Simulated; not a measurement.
System: AlIn₂N₃, space group Cmc2_1 (No. 36).

The given structure:
```yaml
crystal:
  lattice:
    - [5.14533, -2.96138, 0.00000]
    - [5.14533, 2.96138, 0.00000]
    - [0.00000, 0.00000, 5.50021]
  atoms:
    - { symbol: Al, position: [0.34114, 0.65886, 0.98922] }
    - { symbol: Al, position: [0.65886, 0.34114, 0.48922] }
    - { symbol: In, position: [0.98838, 0.33541, 0.98725] }
    - { symbol: In, position: [0.66459, 0.01162, 0.98725] }
    - { symbol: In, position: [0.01162, 0.66459, 0.48725] }
    - { symbol: In, position: [0.33541, 0.98838, 0.48725] }
    - { symbol: N, position: [0.96921, 0.33293, 0.38539] }
    - { symbol: N, position: [0.66707, 0.03079, 0.38539] }
    - { symbol: N, position: [0.03079, 0.66707, 0.88539] }
    - { symbol: N, position: [0.33293, 0.96921, 0.88539] }
    - { symbol: N, position: [0.36829, 0.63171, 0.33750] }
    - { symbol: N, position: [0.63171, 0.36829, 0.83750] }
```

One of the inputs:
```
crystal:
  lattice:
    - [5.1481021059, -2.9628729689, 0.0]
    - [5.1481021059, 2.9628729689, 0.0]
    - [0.0, 0.0, 5.500038]
  atoms:
    - { symbol: Al, position: [0.341243, 0.658757, 0.989218] }
    - { symbol: Al, position: [0.658757, 0.341243, 0.489218] }
    - { symbol: In, position: [0.988295, 0.335413, 0.987121] }
    - { symbol: In, position: [0.664587, 0.011705, 0.987121] }
    - { symbol: In, position: [0.011705, 0.664587, 0.487121] }
    - { symbol: In, position: [0.335413, 0.988295, 0.487121] }
    - { symbol: "N", position: [0.968855, 0.332959, 0.385637] }
    - { symbol: "N", position: [0.667041, 0.031145, 0.385637] }
    - { symbol: "N", position: [0.031145, 0.667041, 0.885637] }
    - { symbol: "N", position: [0.332959, 0.968855, 0.885637] }
    - { symbol: "N", position: [0.368643, 0.631357, 0.337266] }
    - { symbol: "N", position: [0.631357, 0.368643, 0.837266] }
basis:
  ecutwfc: 420
kpoints:
  mp_grid: { grid: [6, 6, 6] }
hamiltonian:
  xc: pbe
scf:
  occupations: { method: gaussian, width: 0.02 }
output:
  forces: true
  stress: true
  eigenvalues: true
  write_density: true
  write_potential: true
  elf: true
  volumetric_format: npy
relax:
  adjacent_minimum: "off"
  f_tol: 0.005
  max_steps: 80
  cell: { stress_tol: 0.05 }
```

Launched with:
```bash
dft run input.yaml --threads 2 --pin off --max-ram 5120MiB --backend cpu --events-out ev --progress --plain --runs-dir out
```

Calculation: third-order Birch-Murnaghan fit to density functional energies at scaled volumes of the given relaxed cell, shape and atoms relaxed at each volume; energies count from the fitted minimum; plane waves with PAW datasets, Γ-centred k mesh. Level: PBE, no spin polarisation.

wave cutoff 420 eV; k mesh 6×6×6; occupations Gaussian; smearing width 0.02 eV.

What does the calculation give for the energy above the minimum, pressure and gap on the k mesh against volume? The volume takes the values 12.292, 12.711, 13.130, 13.549, 13.968, 14.387, 14.806, 15.365 Å³/atom.

A third-order Birch–Murnaghan fit gives V0 = 13.97 Å³/atom, B0 = 144 GPa and B′ = 4.4. The energy above the minimum is 113.4 meV/atom at volume 12.292 Å³/atom and 52.6 meV/atom at 15.365 Å³/atom; the lowest computed point is at volume 13.968 Å³/atom (0.0 meV/atom), and no other minimum shows. The pressure falls from 24.28 GPa at volume 12.292 Å³/atom to −11.08 GPa at 15.365 Å³/atom, and changes sign near 13.97 Å³/atom. The gap on the k mesh stays open and runs from 1.434 eV at volume 12.292 Å³/atom to 0.479 eV at 15.365 Å³/atom.

```csv
volume (Å³/atom),energy above the minimum (meV/atom),pressure (GPa),gap on the k mesh (eV)
12.292,113.4,24.28,1.434
12.711,60.1,16.67,1.290
13.130,25.2,10.20,1.151
13.549,6.0,4.69,1.015
13.968,0.0,0.00,0.885
14.387,5.3,-3.98,0.758
14.806,20.3,-7.36,0.635
15.365,52.6,-11.08,0.479
```

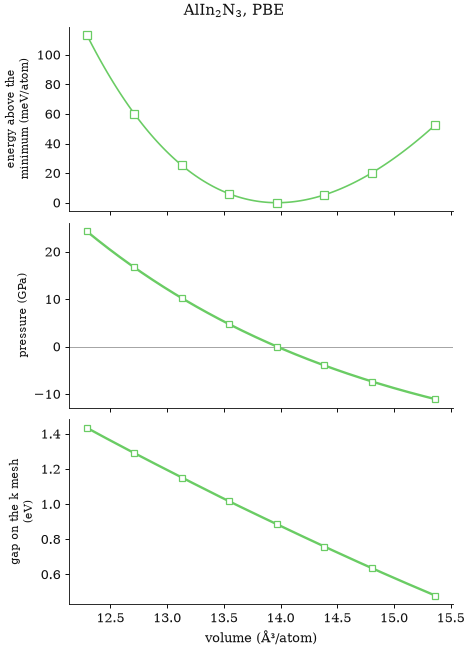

Keep in mind: a crossing between the sampled k points may be missed.

Wall-clock times with 12 atoms in the input, where recorded: PBE cell relaxation, 35 s on 2 threads of AMD EPYC 9R45 (Zen 5); PBE fixed-volume relaxation (7 runs), 55 to 84 s each on 2 threads of Intel Xeon 6975P-C (Granite Rapids). The times give a sense of scale, and aren't a controlled comparison. The hosts were shared, and the program was a development build.
